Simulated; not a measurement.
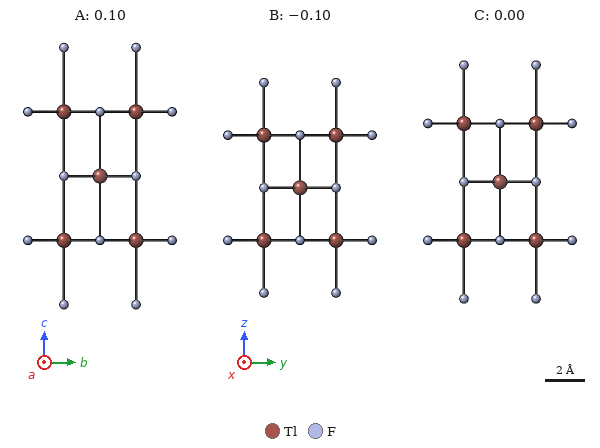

Crystalline TlF (I4/mmm): the cell is strained along z alone, with the atoms kept at their fractional coordinates. x, y and z are the Cartesian axes of the input. A ball-and-stick model of the conventional cell (2 times the calculation's cell), seen along the a axis. Lengths and directions refer to the drawn axes.

Method: DFT LDA, scalar-relativistic, plane waves, PAW. Settings: plane-wave cutoff 420 eV; k-point mesh 10 × 10 × 10; occupations gaussian; smearing width 0.05 eV; no spin polarisation. Energies (free energies at the smearing named) are counted from the cell as listed in its source, which wasn't relaxed.

Question: Rank the frames from lowest to highest energy.

Answer: Lowest first: B (the strain −0.10, −41.4 meV/atom), C (the strain 0.00, 0.0 meV/atom), A (the strain 0.10, 58.2 meV/atom). Over the whole scan: of the computed points the lowest is at the strain −0.10, −41.4 meV/atom. The energy is still falling at the end of the range, so the minimum along this coordinate lies there or beyond. The end points stand at −41.4 meV/atom (−0.10) and 58.2 meV/atom (0.10). The unrelaxed reference is under a pressure of −2.2 GPa, which tilts the curve. The distortion keeps the space group I4/mmm. At the strain −0.10 the cell of the drawing goes c 6.115 → 5.504 Å.

Cost: 10 of the runs behind this (LDA single point; inputs of 2 atoms) needed 2.5 to 3.7 s of wall time each (median 2.9 s), on one thread of Arm Neoverse V2. Launch command: `dft run input.yaml --threads 1 --pin off --max-ram 2560MiB --backend cpu --events-out ev --progress --plain --runs-dir out`. The hosts were shared with other jobs. The program was a development build.
